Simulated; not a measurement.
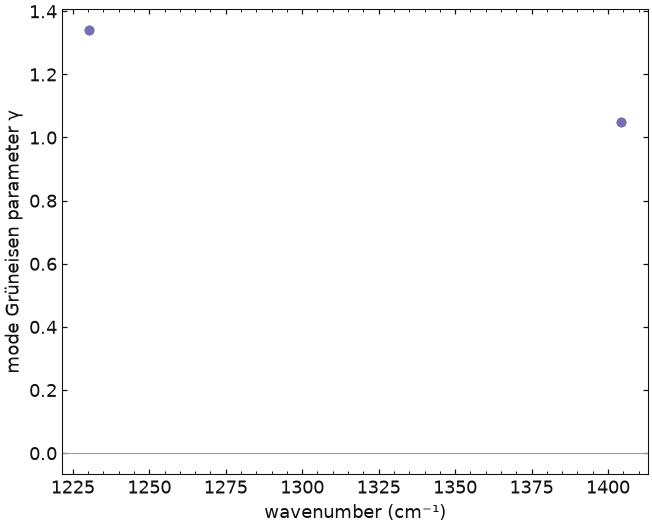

Plotted: mode Grüneisen parameters against frequency.

Computed with an electronic-structure code: mode Grüneisen parameters, minus d ln(frequency) over d ln(volume), from cells at 0.98 and 1.02 times the rest volume with shape and atoms relaxed, modes matched by rank; plane waves with PAW datasets, Γ-centred k mesh. Level: LDA, no spin polarisation.

For which of these solids was it computed?
A. TiCo₃, Pm-3m (No. 221), 10.7 Å³/atom
B. VH₂, Fm-3m (No. 225), 5.9 Å³/atom
C. Au, P6_3/mmc (No. 194), 16.6 Å³/atom

Answer. B, VH₂: modes from 1230.3 to 1404.4 cm⁻¹. The others give: Au, modes from 39.5 to 152.1 cm⁻¹; TiCo₃, modes from 205.5 to 297.9 cm⁻¹.

For Au, limits of the calculation: metal sensitive to the k mesh.

For TiCo₃, limits of the calculation: metal sensitive to the k mesh; no spin polarisation, a magnetic state may lie lower.

For VH₂, limits of the calculation: metal sensitive to the k mesh.

Timing: 18 timed runs behind this took 2.7 s to 2.5 min of wall time each (median 43 s), on 1 to 2 threads of Arm Neoverse V1 or Arm Neoverse V2. The hosts were shared, so the times are rough. The program was a development build.
